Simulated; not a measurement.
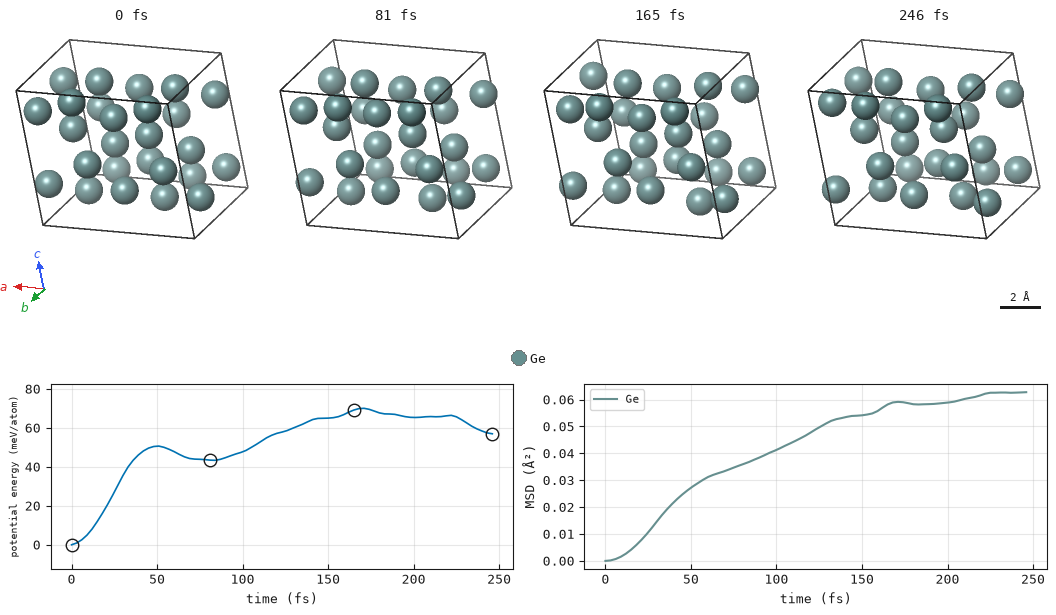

First-principles dynamics of a 24-atom cell of Ge (set up in Fmmm), 246 fs long. Frames and the history of the run. The picture is a spheres-only view of the simulation cell, seen from a free direction.

Method: DFT PBEsol, scalar-relativistic, plane waves, PAW. Set-up: plane-wave cutoff 420 eV; k-point mesh 2 × 2 × 2; Fermi-Dirac smearing 0.0517 eV; volume 1.01 times that of the reference cell; Langevin thermostat (NVT); set temperature 600 K; time step 3 fs; friction 0.02 per fs.

> Describe the run.

In the second half of the run the atoms are, in the root-mean-square, this far from where they began (common drift taken out): Ge 0.24 Å. That is small against the typical shortest distance between atoms in the first frame, about 2.6 Å: the atoms vibrate about their sites and the arrangement holds. The mean temperature in the second half is 500 K (standard deviation 61 K). The potential energy in the second half lies on average 64.6 meV per atom above the first frame. The mean pressure there is 1.4 GPa.

Limits of the set-up: the k-point mesh may be coarse for a cell with partly filled bands.

The PBEsol dynamics run behind this (24 atoms in its input) needed 7.4 min of wall time on 4 threads of AMD EPYC 9R14 (Zen 4), with a peak memory of 2.1 GiB. Launch command: `dft run input.yaml --threads 4 --pin off --max-ram 9216MiB --backend cpu --events-out ev --progress --plain --runs-dir out`. The host was shared, and the program was a development build.
